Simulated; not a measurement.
Cell and atoms:

```
CELL_PARAMETERS angstrom
3.97440 0.00000 0.00000
0.00000 3.97440 0.00000
0.00000 0.00000 5.02200
ATOMIC_POSITIONS crystal
Pb 0.00000 0.50000 0.24027
Pb 0.50000 0.00000 0.75973
O 0.00000 0.00000 0.00000
O 0.50000 0.50000 0.00000
```

What does this file describe?

Answer. The material is PbO. The atoms follow space group P4/nmm (No. 129); the Bravais lattice is primitive tetragonal. Cell content: 2 Pb, 2 O, that is 2 formula units. Each Pb is bonded to four O at 2.32 Å. Each O atom is coordinated by four Pb in a distorted tetrahedral arrangement at 2.32 Å. The contacts within bonding distance build PbO layers parallel to (001).

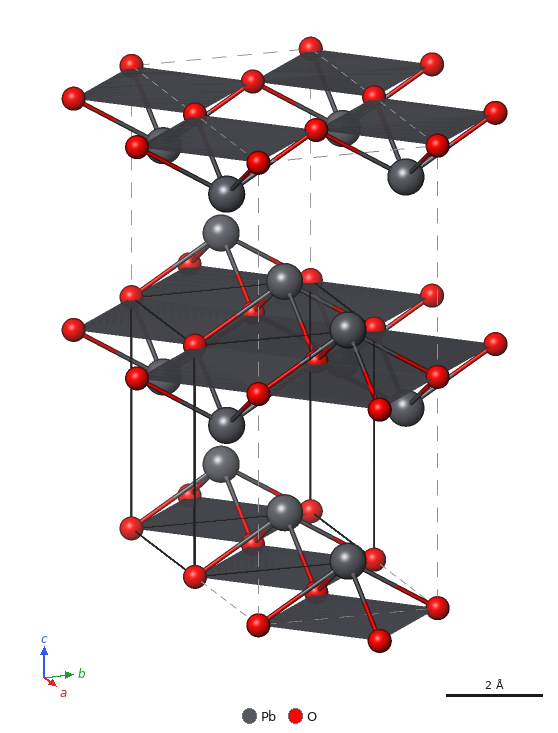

Polyhedral drawing of the structure, looking slightly off an axis. The conventional unit cell (solid box) is repeated to 2×1×2 cells. Some neighbours outside the box are added.

The cell started as a measured structure from the Crystallography Open Database. The atoms were relaxed in a fixed cell with DFT, PBE, plane-wave PAW, scalar-relativistic.

The run behind this (4 atoms in its input) needed 45 s of wall time on one thread of Arm Neoverse N1, with a peak memory of 0.45 GiB. The command was `dft run input.yaml --threads 1 --pin off --max-ram 3072MiB --backend cpu --events-out ev --progress --plain --runs-dir out`. The host was shared with other jobs. The program was a development build.
